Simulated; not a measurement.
System: V8N.

The calculation's input:

```
crystal:
  lattice:
    - [8.4936772994, 0.0, 0.0]
    - [0.0, 8.4936772994, 0.0]
    - [0.0, 0.0, 2.9030868333]
  atoms:
    - { symbol: V, position: [0.842352794, 0.157647206, 0.5] }
    - { symbol: V, position: [0.157647206, 0.842352794, 0.5] }
    - { symbol: V, position: [0.657647206, 0.657647206, 0.0] }
    - { symbol: V, position: [0.342352794, 0.342352794, 0.0] }
    - { symbol: V, position: [0.3872807585, 0.6127192415, 0.5] }
    - { symbol: V, position: [0.6127192415, 0.3872807585, 0.5] }
    - { symbol: V, position: [0.1127192415, 0.1127192415, 0.0] }
    - { symbol: V, position: [0.8872807585, 0.8872807585, 0.0] }
    - { symbol: V, position: [0.8851392461, 0.6265398626, 0.5] }
    - { symbol: V, position: [0.1148607539, 0.3734601374, 0.5] }
    - { symbol: V, position: [0.6148607539, 0.1265398626, 0.0] }
    - { symbol: V, position: [0.3851392461, 0.8734601374, 0.0] }
    - { symbol: V, position: [0.6265398626, 0.8851392461, 0.5] }
    - { symbol: V, position: [0.3734601374, 0.1148607539, 0.5] }
    - { symbol: V, position: [0.1265398626, 0.6148607539, 0.0] }
    - { symbol: V, position: [0.8734601374, 0.3851392461, 0.0] }
    - { symbol: "N", position: [0.0, 0.0, 0.5] }
    - { symbol: "N", position: [0.5, 0.5, 0.0] }
basis:
  ecutwfc: 500
kpoints:
  mp_grid: { grid: [4, 4, 12] }
hamiltonian:
  xc: r2scan
scf:
  occupations: { method: gaussian, width: 0.1 }
output:
  forces: true
  stress: true
  eigenvalues: true
  write_density: true
  write_potential: true
  elf: true
  volumetric_format: npy
relax:
  adjacent_minimum: "off"
  f_tol: 0.01
  max_steps: 30
  cell: { stress_tol: 0.1, fix: [volume] }
```

Command:

```sh
dft run input.yaml --threads 4 --pin off --max-ram 10240MiB --backend cpu --events-out ev --progress --plain --runs-dir out
```

Below, planes, directions and counts refer to the conventional cell (a = 8.49 Å, b = 8.49 Å, c = 2.90 Å, α = 90.00°, β = 90.00°, γ = 90.00°).

Space group P4₂/mnm; a structure from a database of computed crystals, not necessarily the ambient phase; changed on purpose from its base cell (volume × 0.94, shape and atoms relaxed); computed pressure about 15 GPa in this cell; computed without spin polarisation.

Computed with DFT r2SCAN, scalar-relativistic, plane waves, PAW.

What will maps of the valence pseudo-density and electron localisation function show?

Answer. V–N (1.90 Å): ρ is about 0.82 e/Å³ halfway; the ELF peaks at about 0.80 in the valence shell of N, 0.6 Å from its nucleus, and is about 0.20 at the midpoint: no shared electron pair shows on this line.
V–V (2.72 Å): the density is about 0.25 e/Å³ at the midpoint; the ELF is about 0.10 at the midpoint (no shared electron pair shows on this line).

Does the calculation make it a metal, or give it a gap?

Answer. It has no gap at the Fermi level in this calculation; for some compounds with open d or f shells that is a failure of the functional, or of the magnetic order tried, and not a property.

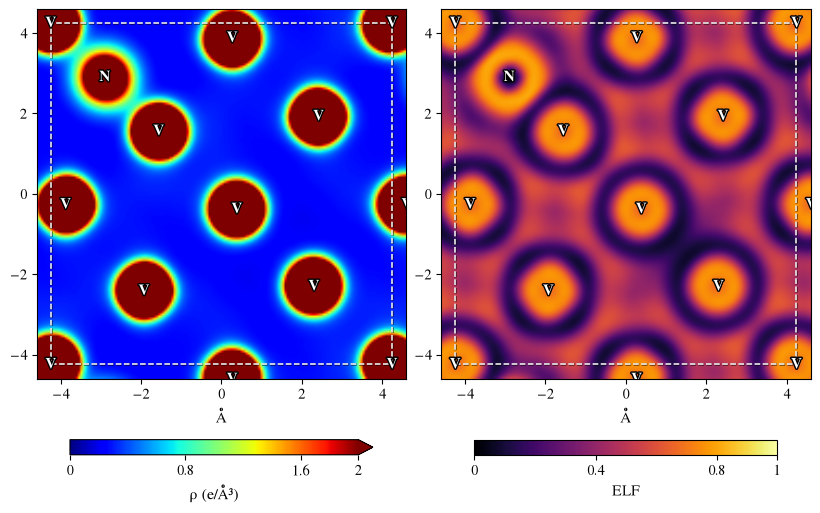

Computed valence pseudo-density and electron localisation function on the (001) plane of the conventional cell, in this order. 

Core electrons are frozen (PAW), and the valence fields are smoothed inside the atomic spheres.

Time and hardware: the r2SCAN fixed-volume relaxation behind this (18 atoms in its input) took 2.8 min of wall time on 4 threads of virtual AMD Turin (Zen 5), with a peak memory of 2.2 GiB. The host was shared, so the time is rough. The program was a development build.
